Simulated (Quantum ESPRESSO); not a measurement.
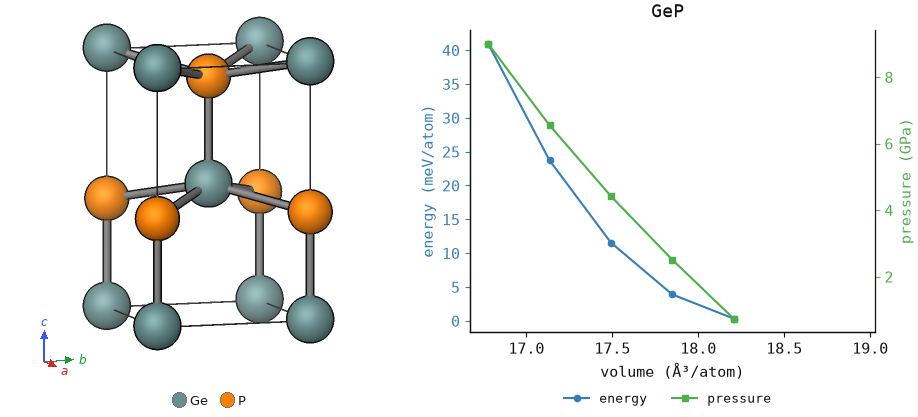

The picture above shows the energy and pressure against volume for GeP, space group I4mm (No. 107). The conventional cell is drawn beside the plot.

Cell as given: a = 3.797 Å, b = 3.797 Å, c = 3.797 Å, α = 124.54°, β = 124.54°, γ = 82.31°; 2 atoms.

Method: plane-wave DFT, no spin polarisation; energies at scaled volumes of the given cell, shape and fractions fixed, counted from the fit's minimum, third-order Birch-Murnaghan fit (Quantum ESPRESSO 7.5). Level: PBE.

```csv
setting,value
k mesh,11×11×11
occupations,Fermi–Dirac
smearing width,0.05 eV
potentials,SSSP 1.3 efficiency PBE
wave cutoff,748.3 eV
density cutoff,5987 eV
```

The points at volume 18.56 Å³/atom and 18.92 Å³/atom are left out of the plot. What values does the calculation give there?

```
volume (Å³/atom)  energy (meV/atom)  pressure (GPa)
           18.56               0.55           -0.87
           18.92               4.16           -2.32
```

Caveats: the atomic fractions, and in a volume scan the shape, are frozen while scaling, which makes layered, chain and framework solids too stiff.

Timing: the PBE equation of state behind this (2 atoms in its input) took 6 min of wall time on one thread of Arm Neoverse V2. Command: `OMP_NUM_THREADS=1 pw.x -in pw.in > pw.out`. The host was shared with other jobs, which can slow a run.
